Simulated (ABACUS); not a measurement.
Electronic-structure run, with input and output: W

W (Im-3m, 1 atom in the cell), computed with Kohn-Sham DFT of a periodic cell, TPSS, SG15 ONCV 1.2 PBE, no spin polarisation (ABACUS 3.10.1).

The structure derives from an entry of the Crystallography Open Database. It belongs to a series of runs on one base structure; here: bands on the converged density.

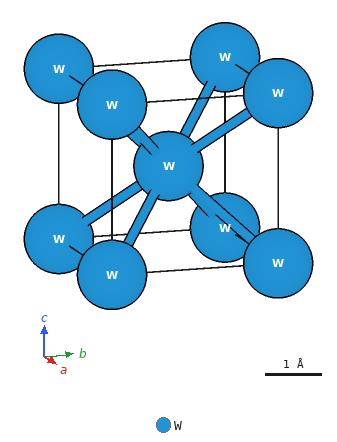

**Figure 1.** The structure as given in the input (ball-and-stick view of the cell 2 times as large as that of the calculation, set on its symmetry axes, seen slightly off an axis). Near neighbours in the crystal (not all of them lie inside the picture): W has 8 W at 2.74 Å.

## Summary

- outcome: converged
- space group (tolerance 0.01 Å): Im-3m (229)
- electrons treated: 28
- Fermi energy of the self-consistent step: 35.250 eV
- hardware: 4 threads of AMD EPYC (Zen 3), 64 GiB of memory available, shared host
- wall time: 11 s (CPU time 38 s)
- peak memory: 0.36 GiB

Spin–orbit coupling is left out, which matters for W.

## Input file
```
INPUT_PARAMETERS
suffix              W
calculation         nscf
basis_type          pw
pseudo_dir          ./
symmetry            -1
dft_functional      MGGA_X_TPSS+MGGA_C_TPSS
ecutwfc             86.0
pseudo_rcut         10
nspin               1
nbands              24
ks_solver           dav
smearing_method     fd
smearing_sigma      0.00367493
scf_thr             1e-08
scf_nmax            100
mixing_type         broyden
mixing_beta         0.7
mixing_tau          1
init_chg            file
pw_diag_thr         1e-07
out_band            1
kpar                4
```

## File STRU
```
ATOMIC_SPECIES
W 183.8400 W_ONCV_PBE-1.2.upf

LATTICE_CONSTANT
1.8897261246

LATTICE_VECTORS
2.7407019400 0.0000000000 0.0000000000
-0.9135673131 2.5839585694 0.0000000000
-0.9135673131 -1.2919792843 2.2377737637

ATOMIC_POSITIONS
Direct

W
0.0
1
0.0000000000 0.0000000000 0.0000000000 1 1 1
```

## File KPT
```
K_POINTS
8
Line
0.00000000 0.00000000 0.00000000 10 // G
0.50000000 -0.50000000 0.50000000 10 // H
0.00000000 0.00000000 0.50000000 10 // N
0.00000000 0.00000000 0.00000000 10 // G
0.25000000 0.25000000 0.25000000 10 // P
0.50000000 -0.50000000 0.50000000 1 // H
0.25000000 0.25000000 0.25000000 10 // P
0.00000000 0.00000000 0.50000000 1 // N
```

Command:
```bash
OMP_NUM_THREADS=1 mpirun -np 4 abacus > log
```

## Output
```
ABACUS v3.10.1

               Atomic-orbital Based Ab-initio Computation at UStc

 ------------------------------------------------------------------------------------

 READING GENERAL INFORMATION
                           global_out_dir = OUT.W/
                           global_in_card = INPUT
                               pseudo_dir = ./
                              orbital_dir =
                                    DSIZE = 4
                                    GSIZE = 1

 READING UNITCELL INFORMATION
                                    ntype = 1
                  lattice constant (Bohr) = 1.88973
              lattice constant (Angstrom) = 1

 READING ATOM TYPE 1
                               atom label = W
                      L=0, number of zeta = 1
                      L=1, number of zeta = 1
                      L=2, number of zeta = 1
             number of atom for this type = 1

                        TOTAL ATOM NUMBER = 1
DIRECT COORDINATES
    atom                   x                   y                   z     mag                  vx                  vy                  vz
taud_W1            0.0000000000        0.0000000000        0.0000000000  0.0000        0.0000000000        0.0000000000        0.0000000000

                          Volume (Bohr^3) = 106.945
                             Volume (A^3) = 15.8476

 Lattice vectors: (Cartesian coordinate: in unit of a_0)
              +2.7407                  +0                  +0
            -0.913567            +2.58396                  +0
            -0.913567            -1.29198            +2.23777
 Reciprocal vectors: (Cartesian coordinate: in unit of 2 pi/a_0)
             +0.36487           +0.129001           +0.223436
                   -0           +0.387003           +0.223436
                   +0                  -0           +0.446873
 The esolver type has been set to : ksdft_pw

                PAO radial cut off (Bohr) = 10

 Read in pseudopotential file is W_ONCV_PBE-1.2.upf
                     pseudopotential type = NC
          exchange-correlation functional = PBE
                 nonlocal core correction = 0
                        valence electrons = 28
                                     lmax = 3
                           number of zeta = 0
                     number of projectors = 8
                           L of projector = 0
                           L of projector = 0
                           L of projector = 1
                           L of projector = 1
                           L of projector = 2
                           L of projector = 2
                           L of projector = 3
                           L of projector = 3
 XC functional updated to : MGGA_X_TPSS+MGGA_C_TPSS
          exchange-correlation functional = MGGA_X_TPSS+MGGA_C_TPSS
     initial pseudo atomic orbital number = 0

 SETUP THE ELECTRONS NUMBER
             electron number of element W = 28
       total electron number of element W = 28
            AUTOSET number of electrons:  = 28
                           occupied bands = 14
                                   NBANDS = 24
                                   NLOCAL = 9

%%%%%%%%%%%%%%%%%%%%%%%%%%%%%%%%%%%%%%%%%%%%%%%%%%%%%%%%%%%%%%%%%%%%%%%%%%%%%%%%%%%%%%%%%%%%%%%%%%%%%%%%%%
 Warning: the number of valence electrons in pseudopotential > 6 for W: [Xe] 4f14 5d4 6s2
 Pseudopotentials with additional electrons can yield (more) accurate outcomes, but may be less efficient.
 If you're confident that your chosen pseudopotential is appropriate, you can safely ignore this warning.
%%%%%%%%%%%%%%%%%%%%%%%%%%%%%%%%%%%%%%%%%%%%%%%%%%%%%%%%%%%%%%%%%%%%%%%%%%%%%%%%%%%%%%%%%%%%%%%%%%%%%%%%%%

 SETUP THE PLANE WAVE BASIS
 energy cutoff for charge/potential (unit:Ry) = 344
            fft grid for charge/potential = [ 32, 32, 32 ]
                        fft grid division = [ 1, 1, 1 ]
        big fft grid for charge/potential = [ 32, 32, 32 ]
                                     nbxx = 32768
                                     nrxx = 32768

 SETUP PLANE WAVES FOR CHARGE/POTENTIAL
                    number of plane waves = 11489
                         number of sticks = 693

 PARALLEL PW FOR CHARGE/POTENTIAL
     PROC   COLUMNS(POT)             PW
        1            693          11489
 --------------- sum -------------------
        1            693          11489
                            number of |g| = 191
                                  max |g| = 30.9528
                                  min |g| = 0

----------- Double Check Mixing Parameters Begin ------------
mixing_type: broyden
mixing_beta: 0.7
mixing_gg0: 1
mixing_gg0_min: 0.1
mixing_ndim: 8
----------- Double Check Mixing Parameters End ------------

 SETUP K-POINTS
                                    nspin = 1
                                   nkstot = 62
K-POINTS DIRECT COORDINATES
 KPOINTS    DIRECT_X    DIRECT_Y    DIRECT_Z  WEIGHT
       1  0.00000000  0.00000000  0.00000000  1.0000
       2  0.05000000 -0.05000000  0.05000000  1.0000
       3  0.10000000 -0.10000000  0.10000000  1.0000
       4  0.15000000 -0.15000000  0.15000000  1.0000
       5  0.20000000 -0.20000000  0.20000000  1.0000
       6  0.25000000 -0.25000000  0.25000000  1.0000
       7  0.30000000 -0.30000000  0.30000000  1.0000
       8  0.35000000 -0.35000000  0.35000000  1.0000
       9  0.40000000 -0.40000000  0.40000000  1.0000
      10  0.45000000 -0.45000000  0.45000000  1.0000
      11  0.50000000 -0.50000000  0.50000000  1.0000
      12  0.45000000 -0.45000000  0.50000000  1.0000
      13  0.40000000 -0.40000000  0.50000000  1.0000
      14  0.35000000 -0.35000000  0.50000000  1.0000
      15  0.30000000 -0.30000000  0.50000000  1.0000
      16  0.25000000 -0.25000000  0.50000000  1.0000
      17  0.20000000 -0.20000000  0.50000000  1.0000
      18  0.15000000 -0.15000000  0.50000000  1.0000
      19  0.10000000 -0.10000000  0.50000000  1.0000
      20  0.05000000 -0.05000000  0.50000000  1.0000
      21  0.00000000  0.00000000  0.50000000  1.0000
      22  0.00000000  0.00000000  0.45000000  1.0000
      23  0.00000000  0.00000000  0.40000000  1.0000
      24  0.00000000  0.00000000  0.35000000  1.0000
      25  0.00000000  0.00000000  0.30000000  1.0000
      26  0.00000000  0.00000000  0.25000000  1.0000
      27  0.00000000  0.00000000  0.20000000  1.0000
      28  0.00000000  0.00000000  0.15000000  1.0000
      29  0.00000000  0.00000000  0.10000000  1.0000
      30  0.00000000  0.00000000  0.05000000  1.0000
[... 32 further k points ...]

           k-point number in this process = 16
       minimum distributed K point number = 15

[... K-POINTS CARTESIAN COORDINATES: 16 rows ...]

[... K-POINTS DIRECT COORDINATES: 16 rows ...]

 SETUP PLANE WAVES FOR WAVE FUNCTIONS
     energy cutoff for wavefunc (unit:Ry) = 86
              fft grid for wave functions = [ 32, 32, 32 ]
                    number of plane waves = 1985
                         number of sticks = 217

 PARALLEL PW FOR WAVE FUNCTIONS
     PROC   COLUMNS(POT)             PW
        1            217           1985
 --------------- sum -------------------
        1            217           1985

 SETUP NONLOCAL PSEUDOPOTENTIALS IN PLANE WAVE BASIS
 W non-local projectors:
 projector 1 L=0
 projector 2 L=0
 projector 3 L=1
 projector 4 L=1
 projector 5 L=2
 projector 6 L=2
 projector 7 L=3
 projector 8 L=3
      TOTAL NUMBER OF NONLOCAL PROJECTORS = 32

 Init Non-Local PseudoPotential table :
 Init Non-Local-Pseudopotential done.

                                     npwx = 1464

 -------------------------------------------
 NONSELF-CONSISTENT
 -------------------------------------------
                                 init_chg = file
 try to read charge from file
 Read in the charge density: OUT.W//W-CHARGE-DENSITY.restart
 try to read kinetic energy density from file
 Read in the kinetic energy density: OUT.W//W-TAU-DENSITY.restart

 PW ALGORITHM --------------- ION=   1  ELEC=   1--------------------------------
 k(1/62) Iter steps (avg)=11 threshold=1e-07
 k(2/62) Iter steps (avg)=13 threshold=1e-07
 k(3/62) Iter steps (avg)=11 threshold=1e-07
 k(4/62) Iter steps (avg)=12 threshold=1e-07
 k(5/62) Iter steps (avg)=13 threshold=1e-07
 k(6/62) Iter steps (avg)=14 threshold=1e-07
 k(7/62) Iter steps (avg)=11 threshold=1e-07
 k(8/62) Iter steps (avg)=12 threshold=1e-07
 k(9/62) Iter steps (avg)=13 threshold=1e-07
 k(10/62) Iter steps (avg)=15 threshold=1e-07
 k(11/62) Iter steps (avg)=12 threshold=1e-07
 k(12/62) Iter steps (avg)=17 threshold=1e-07
 k(13/62) Iter steps (avg)=14 threshold=1e-07
 k(14/62) Iter steps (avg)=12 threshold=1e-07
 k(15/62) Iter steps (avg)=12 threshold=1e-07
 k(16/62) Iter steps (avg)=11 threshold=1e-07
[... levels at 16 k points of this process ...]

 Density error is 0.00000000000
                          Error Threshold = 1.00000000000e-07
----------------------------------------------------------
     Energy           Rydberg                 eV
----------------------------------------------------------
 E_KohnSham     -543.6234905151      -7396.3770376547
 E_KS(sigma->0) -543.6232832440      -7396.3742175860
 E_Harris       -543.6234905151      -7396.3770376547
 E_band         14.5903761260        198.5122512761
 E_one_elec     -118.7574754364      -1615.7783460296
 E_Hartree      94.4153598446        1284.5868726070
 E_xc           -42.1957697209       -574.1028997004
 E_Ewald        -477.0851906601      -6491.0770243943
 E_entropy(-TS) -0.0004145423        -0.0056401374
 E_descf        0.0000000000         0.0000000000
 E_exx          0.0000000000         0.0000000000
 E_Fermi        2.6264352853         35.7344853077
----------------------------------------------------------

 charge density convergence is achieved
 final etot is -7396.3770377 eV
 EFERMI = 35.734485308 eV

 STATE ENERGY(eV) AND OCCUPATIONS    NSPIN == 1
 1/16 kpoint (Cartesian) = 0.0000 0.0000 0.0000 (1433 pws)
       1       -38.9753      0.0322581
       2       -2.43908      0.0322581
       3       -2.43908      0.0322581
       4       -2.43908      0.0322581
       5        7.29029      0.0322581
       6        7.29029      0.0322581
       7        7.29029      0.0322581
       8        7.30093      0.0322581
       9        7.30093      0.0322581
      10        7.30093      0.0322581
      11        7.41326      0.0322581
      12        25.8543      0.0322581
      13        34.2459      0.0322581
      14        34.2459      0.0322581
      15        34.2459      0.0322581
      16        37.6520    7.13165e-19
      17        37.6520    7.13165e-19
      18        49.9908        0.00000
      19        49.9908        0.00000
      20        49.9908        0.00000
      21        62.0160        0.00000
      22        62.0160        0.00000
      23        65.1604        0.00000
      24        65.1604        0.00000

 2/16 kpoint (Cartesian) = 0.018244 -0.012900 0.022344 (1457 pws)
       1       -38.9688      0.0322581
       2       -2.48546      0.0322581
       3       -2.46018      0.0322581
       4       -2.46018      0.0322581
       5        7.28871      0.0322581
       6        7.28966      0.0322581
       7        7.28966      0.0322581
       8        7.30196      0.0322581
       9        7.30250      0.0322581
      10        7.30250      0.0322581
      11        7.41087      0.0322581
      12        26.0964      0.0322581
      13        34.2214      0.0322581
      14        34.2214      0.0322581
      15        34.3579      0.0322581
      16        37.2817    1.17391e-15
      17        37.7809    5.41327e-20
      18        50.3896        0.00000
      19        50.3970        0.00000
      20        50.3970        0.00000
      21        59.4095        0.00000
      22        62.3536        0.00000
      23        64.9290        0.00000
      24        64.9290        0.00000

 3/16 kpoint (Cartesian) = 0.036487 -0.025800 0.044687 (1453 pws)
       1       -38.9503      0.0322581
       2       -2.61200      0.0322581
       3       -2.52168      0.0322581
       4       -2.52168      0.0322581
       5        7.28436      0.0322581
       6        7.28777      0.0322581
       7        7.28777      0.0322581
       8        7.30500      0.0322581
       9        7.30699      0.0322581
      10        7.30699      0.0322581
      11        7.40397      0.0322581
      12        26.7913      0.0322581
      13        34.1880      0.0322581
      14        34.1880      0.0322581
      15        34.6902      0.0322581
      16        36.3310    2.12691e-07
      17        38.1338    4.66416e-23
      18        51.4015        0.00000
      19        51.5550        0.00000
      20        51.5550        0.00000
      21        55.7687        0.00000
      22        63.3847        0.00000
      23        64.0599        0.00000
      24        64.0599        0.00000

 4/16 kpoint (Cartesian) = 0.054731 -0.038700 0.067031 (1445 pws)
       1       -38.9221      0.0322581
       2       -2.78638      0.0322581
       3       -2.61830      0.0322581
       4       -2.61830      0.0322581
       5        7.27824      0.0322581
       6        7.28478      0.0322581
       7        7.28478      0.0322581
       8        7.30992      0.0322581
       9        7.31374      0.0322581
      10        7.31374      0.0322581
      11        7.39342      0.0322581
      12        27.8446      0.0322581
      13        34.2378      0.0322581
      14        34.2378      0.0322581
      15        35.0978      0.0322580
      16        35.2313      0.0322567
      17        38.5893    5.15124e-27
      18        52.6255        0.00000
      19        52.6798        0.00000
      20        53.2781        0.00000
      21        53.2781        0.00000
      22        62.3798        0.00000
      23        62.3798        0.00000
      24        65.1397        0.00000

 5/16 kpoint (Cartesian) = 0.072974 -0.051600 0.089375 (1445 pws)
       1       -38.8876      0.0322581
       2       -2.96923      0.0322581
       3       -2.74141      0.0322581
       4       -2.74141      0.0322581
       5        7.27170      0.0322581
       6        7.28098      0.0322581
       7        7.28098      0.0322581
       8        7.31642      0.0322581
       9        7.32173      0.0322581
      10        7.32173      0.0322581
      11        7.38043      0.0322581
      12        29.0906      0.0322581
      13        33.8103      0.0322581
      14        34.4663      0.0322581
      15        34.4663      0.0322581
      16        35.9598    0.000352549
      17        38.9134    7.88218e-30
      18        50.5285        0.00000
      19        53.9721        0.00000
      20        55.0343        0.00000
      21        55.0343        0.00000
      22        60.5144        0.00000
      23        60.5144        0.00000
      24        67.6085        0.00000

 6/16 kpoint (Cartesian) = 0.091218 -0.064501 0.11172 (1437 pws)
       1       -38.8508      0.0322581
       2       -3.12692      0.0322581
       3       -2.87949      0.0322581
       4       -2.87949      0.0322581
       5        7.26611      0.0322581
       6        7.27674      0.0322581
       7        7.27674      0.0322581
       8        7.32403      0.0322581
       9        7.32992      0.0322581
      10        7.32992      0.0322581
      11        7.36642      0.0322581
      12        30.2533      0.0322581
      13        32.6036      0.0322581
      14        34.9442      0.0322581
      15        34.9442      0.0322581
      16        36.8414    7.83968e-12
      17        38.9409    4.55191e-30
      18        49.9062        0.00000
      19        54.8650        0.00000
      20        54.8650        0.00000
      21        55.1648        0.00000
      22        60.7024        0.00000
      23        60.7024        0.00000
      24        66.4460        0.00000

[... levels at 10 further k points ...]

 --------------------------------------------
 !FINAL_ETOT_IS -7396.377037654700 eV
 --------------------------------------------

 Output bands in file: OUT.W/BANDS_1.dat
```
